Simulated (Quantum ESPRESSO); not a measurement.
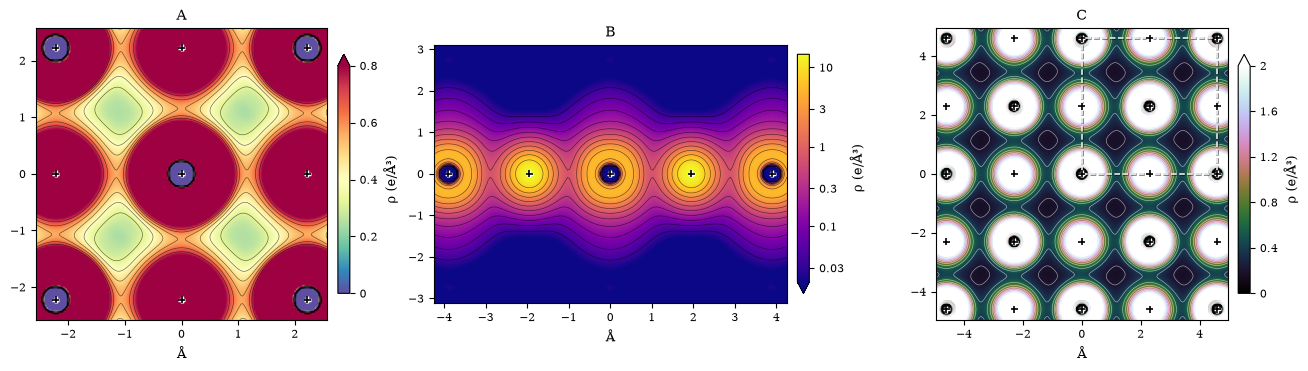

The valence charge density (pseudo) of 3 systems, each on a plane through atoms (crosses mark nuclei in the plane).

The calculation used Kohn-Sham DFT of a periodic cell, PBE, SSSP 1.3 efficiency PBE (Quantum ESPRESSO).

System 1: ZrN, the (001) plane of the conventional cell. Space group Fm-3m.

```
Zr N
1.0
     4.60000    0.00000    0.00000
     0.00000    4.60000    0.00000
     0.00000    0.00000    4.60000
Zr N
4 4
Direct
  0.50000 0.00000 0.00000
  0.00000 0.50000 0.00000
  0.00000 0.00000 0.50000
  0.50000 0.50000 0.50000
  0.00000 0.00000 0.00000
  0.50000 0.50000 0.00000
  0.50000 0.00000 0.50000
  0.00000 0.50000 0.50000
```

System 2: TaC, the (001) plane of the conventional cell. Space group Fm-3m; computed pressure about 7 GPa in this cell.

```cif
data_structure
_symmetry_space_group_name_H-M 'P 1'
_symmetry_Int_Tables_number 1
_cell_length_a 4.4460
_cell_length_b 4.4460
_cell_length_c 4.4460
_cell_angle_alpha 90.000
_cell_angle_beta 90.000
_cell_angle_gamma 90.000
_cell_volume 87.88
loop_
_atom_site_label
_atom_site_type_symbol
_atom_site_fract_x
_atom_site_fract_y
_atom_site_fract_z
_atom_site_occupancy
Ta1 Ta 0.00000 0.00000 0.00000 1
Ta2 Ta 0.50000 0.50000 0.00000 1
Ta3 Ta 0.50000 0.00000 0.50000 1
Ta4 Ta 0.00000 0.50000 0.50000 1
C1 C 0.50000 0.00000 0.00000 1
C2 C 0.00000 0.50000 0.00000 1
C3 C 0.00000 0.00000 0.50000 1
C4 C 0.50000 0.50000 0.50000 1
```

System 3: TaF3, the (011) plane of the conventional cell. Space group Pm-3m; computed pressure about 26 GPa in this cell.

```yaml
crystal:
  lattice:
    - [3.90120, 0.00000, 0.00000]
    - [0.00000, 3.90120, 0.00000]
    - [0.00000, 0.00000, 3.90120]
  atoms:
    - { symbol: Ta, position: [0.00000, 0.00000, 0.00000] }
    - { symbol: F, position: [0.00000, 0.00000, 0.50000] }
    - { symbol: F, position: [0.00000, 0.50000, 0.00000] }
    - { symbol: F, position: [0.50000, 0.00000, 0.00000] }
```

Q: Which map belongs to which system?

A: Panel A is system 2, TaC: the plane holds Ta and C. Ta–C (2.22 Å): the density is about 0.57 e/Å³ at the midpoint. Panel B is system 3, TaF3: the plane holds Ta and F. Ta–F (1.95 Å): the density is about 0.75 e/Å³ at the midpoint. Panel C is system 1, ZrN: the plane holds Zr and N. Zr–N (2.30 Å): ρ at the midpoint is about 0.44 e/Å³.

Run times: 3 timed runs behind this (PBE single point; inputs of 2 to 4 atoms) needed 17 to 22 s of wall time each, on one thread of various Arm Neoverse and Intel Xeon processors. The hosts were shared, so the times are rough. Quantum ESPRESSO was version 7.5.
